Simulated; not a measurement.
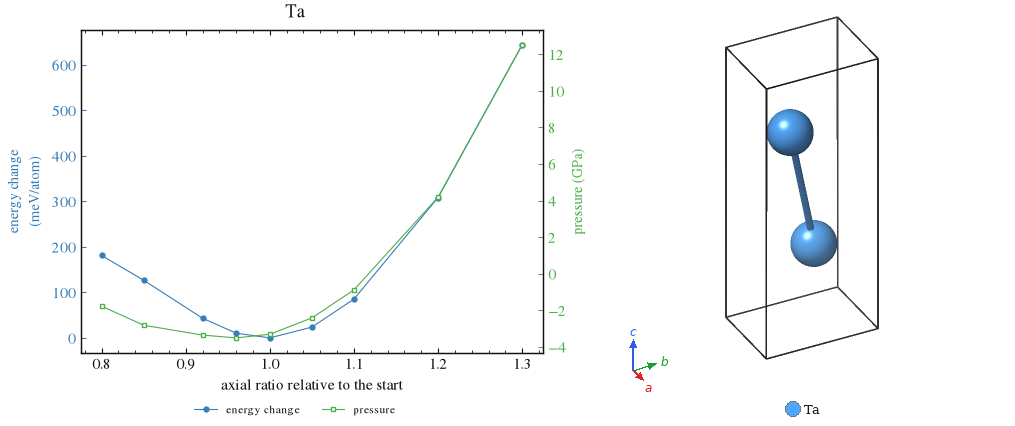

The figure shows the energy change and pressure against relative axial ratio for Ta, space group P6_3/mmc (No. 194). The cell is drawn beside the plot.

The given structure:
```
CELL_PARAMETERS angstrom
2.90037 0.00000 0.00000
-1.45019 2.51180 0.00000
0.00000 0.00000 5.16627
ATOMIC_POSITIONS crystal
Ta 0.66667 0.33333 0.75000
Ta 0.33333 0.66667 0.25000
```

Calculation: deformation of a crystal at fixed volume, lengths along the axis scaled against those across it, fractional coordinates fixed, by plane-wave density functional theory with PAW datasets, free energies less that of the undisturbed cell, pressure positive in compression; scalar-relativistic. Level: r2SCAN, no spin polarisation.

```csv
setting,value
wave cutoff,500 eV
k mesh,24×24×10
occupations,Gaussian
smearing width,0.15 eV
k shift,"(0, 0, 0) (mesh steps)"
start,as given
path,axial
axis direction,"(0, 0, 1) (Cartesian unit vector)"
```

**Where does the curve of the energy change have its lowest point?**

The lowest computed point is at relative axial ratio 1.00 (0 meV/atom), and no other minimum shows.

**How does the pressure vary with relative axial ratio?**

It goes from −1.8 GPa at relative axial ratio 0.80 to 12.5 GPa at 1.30, not monotonically, with a low of −3.5 GPa at 0.96, and changes sign near 1.12.

Note: reference crystal is not relaxed; the atomic fractions, and in a volume scan the shape, are frozen while scaling, which makes layered, chain and framework solids too stiff.

The computed values:

| axial ratio relative to the start | energy change (meV/atom) | pressure (GPa) |
| --- | --- | --- |
| 0.80 | 181 | −1.8 |
| 0.85 | 127 | −2.8 |
| 0.92 | 43 | −3.4 |
| 0.96 | 10 | −3.5 |
| 1.00 | 0 | −3.3 |
| 1.05 | 24 | −2.4 |
| 1.10 | 85 | −0.9 |
| 1.20 | 308 | 4.2 |
| 1.30 | 644 | 12.5 |

Run times: 8 of the runs behind this (r2SCAN single point; inputs of 2 atoms) took 40 to 59 s of wall time each (median 44 s), on one thread of Intel Xeon at 2.5 GHz (Skylake/Cascade Lake). Launch command: `dft run input.yaml --threads 1 --pin off --max-ram 2560MiB --backend cpu --events-out ev --progress --plain --runs-dir out`. The hosts were shared with other jobs. The program was a development build.
